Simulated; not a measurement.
# Two runs on LiPN2

System: LiPN2 (I-42d, 8 atoms in the cell).
Method of run 1: DFT, PBE, dispersion d3bj, plane waves, PAW, no spin polarisation.

The structure derives from an entry of the Crystallography Open Database. Text and figures count atoms from 1; the logs count them from 0 in places.

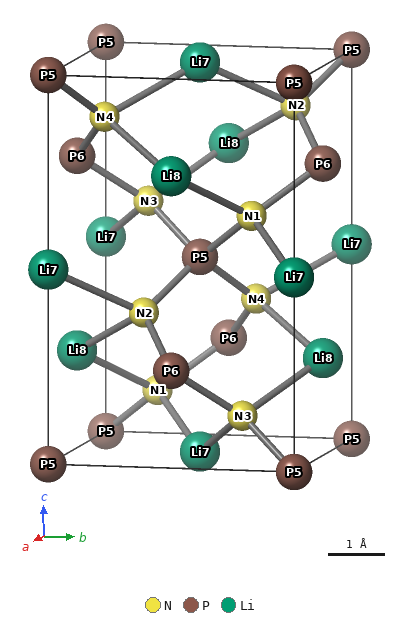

Fig. 1: The structure as given in the input (ball-and-stick view of the cell 2 times as large as that of the calculation, set on its symmetry axes, seen slightly off an axis; atoms are numbered from 1 in the order of the input).

**Input, run 1**
```yaml
crystal:
  lattice:
    - [0.0, 4.580117, 0.0]
    - [4.580117, 0.0, 0.0]
    - [2.290058, 2.290058, -3.562981]
  atoms:
    - { symbol: "N", position: [0.375, 0.2949, 0.75] }
    - { symbol: "N", position: [0.7051, 0.125, 0.25] }
    - { symbol: "N", position: [0.875, 0.9551, 0.75] }
    - { symbol: "N", position: [0.0449, 0.625, 0.25] }
    - { symbol: P, position: [0.0, 0.0, 0.0] }
    - { symbol: P, position: [0.75, 0.25, 0.5] }
    - { symbol: Li, position: [0.5, 0.5, 0.0] }
    - { symbol: Li, position: [0.25, 0.75, 0.5] }
  symmetry: { tolerance: 0.0003 }
kpoints:
  mp_grid: { grid: [5, 5, 5], shift: [0, 0, 0] }
magnetization:
  spin_polarized: false
scf:
  occupations: { method: fermi_dirac }
hamiltonian:
  pseudopotentials: { kind: paw }
  xc: pbe
  dispersion: d3bj
basis:
  ecutwfc: 420
output:
  forces: true
  stress: true
  eigenvalues: true
```

Command:
```bash
dft run input.yaml --threads 1 --pin off --max-ram 2560MiB --backend cpu --events-out ev --progress --plain --runs-dir out
```

Hardware: 1 thread of Arm Neoverse V1, 24 GiB of memory available, shared host.

**Output, shortened to warnings, some set-up lines, iterations and results (run 1)**
```
Basis set: ecut = 420 eV, 1459 PW (Γ), exchange–correlation on 64×64×72 points (8 copies of the dense FFT grid, shifted against one another)
Symmetry: 8 space group operations
k-points: 18 of 125 (time reversal used)
Initial density: superposition of atomic densities (neutral atoms: chi_scale 0, normalization atom), corrected by the library's trained network
[...]
SCF iter   1: F=—  HF=-3465.226621 eV  |F-HF|=—  |Δ(HF+E_count)|=         —  Δρ=2.22e-3  dr2=2.21e-3  ethr=1.77e-3  ⟨swp⟩=6.7  Hψ=2822  notcnv=0  defer=3
SCF iter   2: F=—  HF=-3465.227821 eV  |F-HF|=—  |Δ(HF+E_count)|=   1.20e-3  Δρ=9.53e-4  dr2=2.26e-4  ethr=6.13e-6  ⟨swp⟩=3.3  Hψ=1051  notcnv=0  defer=4
SCF iter   3: F=—  HF=-3465.228216 eV  |F-HF|=—  |Δ(HF+E_count)|=   3.95e-4  Δρ=3.59e-4  dr2=2.93e-5  ethr=6.28e-7  ⟨swp⟩=2.8  Hψ=734  notcnv=0
SCF iter   4: F=—  HF=-3465.228301 eV  |F-HF|=—  |Δ(HF+E_count)|=   8.51e-5  Δρ=4.32e-5  dr2=5.28e-7  ethr=8.15e-8  ⟨swp⟩=2.0  Hψ=705  notcnv=0
SCF iter   5: F=-3465.228301 eV  HF=-3465.228301 eV  |F-HF|=4.81e-9  |Δ(HF+E_count)|=   5.84e-7  Δρ=8.74e-6  dr2=3.47e-8  ethr=1.47e-9  ⟨swp⟩=2.1  Hψ=724  notcnv=0
SCF iter   6: F=-3465.228301 eV  HF=-3465.228301 eV  |F-HF|=2.70e-10  |Δ(HF+E_count)|=   1.94e-8  Δρ=9.25e-7  dr2=4.79e-10  ethr=9.63e-11  ⟨swp⟩=6.3  Hψ=2061  notcnv=0
SCF 1 converged in 6 iterations: F = -3465.228301 eV  dr2 = 4.79e-10
SCF converged after 6 iterations
Free energy (F): -3465.228301 eV
Harris-Foulkes:  -3465.228301 eV  (|F-HF|=2.70e-10)
Internal energy: -3465.228301 eV  (E = F + TS)
E sigma→0 (E₀):  -3465.228301 eV
Fermi energy:    8.896285 eV
--- Per-component energies (eV) ---
  E_band       = -143.808760
  E_kinetic    = 739.809699
  E_local      = -1234.824887  (includes V_loc(G=0)·N_el)
  E_nonlocal   = 178.255252
  E_hartree    = 379.131898
  E_xc         = -393.929299
  E_vxc        = -466.801355  (∫ρ·V_xc dr)
  E_paw        = -1691.050759  (= ΣΔE_a)
  E_vpaw       = -118.511745  (= ΣTr[D̂ρ^β])
  E_aug_tail   = 0.000444  (compensation charges beyond the density's cutoff)
  E_ewald      = -1440.457787
  E_disp       = -2.162862  (pairwise vdW)
  E_smearing   = -0.000000  (= −TS)
  E_closure    = 0.000000  (closes the sum)
  Σ components = -3465.228301   (vs F -3465.228301, Δ=0.00e0)
--- Forces (eV/Å), atoms counted from 1 ---
  atom   1  N      0.08258135    -0.00000000    -0.00000001
  atom   2  N      0.00000000    -0.08258135     0.00000001
  atom   3  N     -0.08258135     0.00000000     0.00000001
  atom   4  N     -0.00000000     0.08258135    -0.00000001
  atom   5  P     -0.00000000     0.00000000     0.00000000
  atom   6  P     -0.00000000     0.00000000     0.00000000
  atom   7  Li    -0.00000000     0.00000000    -0.00000000
  atom   8  Li    -0.00000000     0.00000000    -0.00000000
  max |Σ_I F_I| component: 1.32e-16 eV/Å
--- Stress (GPa, compression-positive) ---
       -2.521514       0.000000       0.000000
        0.000000      -2.521514       0.000000
        0.000000       0.000000      -0.096685
  P = ⅓ Tr σ = -1.7132 GPa (-17.132 kbar)
```

The input of run 2 differs as follows (lines with − go, lines with + come):
```diff
-  occupations: { method: fermi_dirac }
+  occupations: { method: methfessel_paxton, width: 0.005 }
-  dispersion: d3bj
```

How does run 2 compare with run 1?

The total energies belong to different models, so their difference says nothing on which is more stable or more accurate. The pressure goes from −1.71 to 2.99 GPa. The SCF takes 5 iterations against 6.

**Output, shortened to warnings, some set-up lines, iterations and results (run 2)**
```
Basis set: ecut = 420 eV, 1459 PW (Γ), exchange–correlation on 64×64×72 points (8 copies of the dense FFT grid, shifted against one another)
Symmetry: 8 space group operations
k-points: 18 of 125 (time reversal used)
Initial density: superposition of atomic densities (neutral atoms: chi_scale 0, normalization atom), corrected by the library's trained network
[...]
SCF iter   1: F=—  HF=-3463.063987 eV  |F-HF|=—  |Δ(HF+E_count)|=         —  Δρ=2.19e-3  dr2=2.11e-3  ethr=1.77e-3  ⟨swp⟩=7.2  Hψ=2877  notcnv=0
SCF iter   2: F=—  HF=-3463.064959 eV  |F-HF|=—  |Δ(HF+E_count)|=   9.72e-4  S|Δr|=    0.00e0  Δρ=9.48e-4  dr2=2.20e-4  ethr=5.87e-6  ⟨swp⟩=3.8  Hψ=1202  notcnv=0  defer=51
SCF iter   3: F=—  HF=-3463.065373 eV  |F-HF|=—  |Δ(HF+E_count)|=   4.14e-4  S|Δr|=    0.00e0  Δρ=3.24e-4  dr2=2.41e-5  ethr=6.12e-7  ⟨swp⟩=2.6  Hψ=798  notcnv=0  defer=15
SCF iter   4: F=—  HF=-3463.065439 eV  |F-HF|=—  |Δ(HF+E_count)|=   6.52e-5  S|Δr|=    0.00e0  Δρ=4.37e-5  dr2=4.91e-7  ethr=6.69e-8  ⟨swp⟩=2.0  Hψ=798  notcnv=0  defer=15
SCF iter   5: F=-3463.065439 eV  HF=-3463.065439 eV  |F-HF|=6.79e-10  |Δ(HF+E_count)|=   6.56e-7  S|Δr|=    0.00e0  Δρ=6.83e-6  dr2=2.43e-8  ethr=2.78e-10  ⟨swp⟩=9.5  Hψ=2082 …
SCF 1 converged in 5 iterations: F = -3463.065439 eV  dr2 = 2.43e-8
SCF converged after 5 iterations
Stability not checked: this state was not tested for a lower state beside it, because cold or Methfessel-Paxton smearing, or corrected tetrahedra, fill the levels in a way that the test cannot read (fill_not_monotonic; see scf.lower_state_search)
Free energy (F): -3463.065439 eV
Harris-Foulkes:  -3463.065439 eV  (|F-HF|=6.79e-10)
Internal energy: -3463.065439 eV  (E = F + TS)
E sigma→0 (E₀):  -3463.065439 eV
Fermi energy:    8.742137 eV
Step filling:    the computed levels leave a gap of 3.9214 eV = 784.3 smearing widths at the electron count; against every level under it full and every level over it empty, smearing changes F+E_penalty+E_count by +0.00e0 meV and its σ→0 estimate by +0.00e0 meV
--- Per-component energies (eV) ---
  E_band       = -143.808002
  E_kinetic    = 739.808746
  E_local      = -1234.822373  (includes V_loc(G=0)·N_el)
  E_nonlocal   = 178.254828
  E_hartree    = 379.130383
  E_xc         = -393.929238
  E_vxc        = -466.801271  (∫ρ·V_xc dr)
  E_paw        = -1691.050441  (= ΣΔE_a)
  E_vpaw       = -118.511495  (= ΣTr[D̂ρ^β])
  E_aug_tail   = 0.000444  (compensation charges beyond the density's cutoff)
  E_ewald      = -1440.457787
  E_smearing   = -0.000000  (= −TS)
  E_closure    = -0.000000  (closes the sum)
  Σ components = -3463.065439   (vs F -3463.065439, Δ=0.00e0)
--- Forces (eV/Å), atoms counted from 1 ---
  atom   1  N      0.07408104    -0.00000000    -0.00000001
  atom   2  N      0.00000000    -0.07408104     0.00000001
  atom   3  N     -0.07408104     0.00000000     0.00000001
  atom   4  N     -0.00000000     0.07408104    -0.00000001
  atom   5  P     -0.00000000     0.00000000     0.00000000
  atom   6  P     -0.00000000     0.00000000     0.00000000
  atom   7  Li    -0.00000000     0.00000000    -0.00000000
  atom   8  Li    -0.00000000     0.00000000    -0.00000000
  max |Σ_I F_I| component: 1.61e-16 eV/Å
--- Stress (GPa, compression-positive) ---
        2.209157       0.000000       0.000000
        0.000000       2.209157       0.000000
        0.000000       0.000000       4.561599
  P = ⅓ Tr σ = 2.9933 GPa (29.933 kbar)
```

**The two runs side by side**

| quantity | run 1 | run 2 |
| --- | --- | --- |
| outcome | converged | converged |
| free energy per atom (eV) | −433.1535 | −432.8832 |
| gap on the mesh (eV) | 3.92 | 3.92 |
| pressure (GPa) | −1.71 | 2.99 |
| largest force (eV/Å) | 0.083 | 0.074 |
| SCF iterations | 6 | 5 |
| irreducible k-points | 18 | 18 |
| plane waves at Γ | 1459 | 1459 |
| wall time (shared host) | 4.3 s | 4 s |
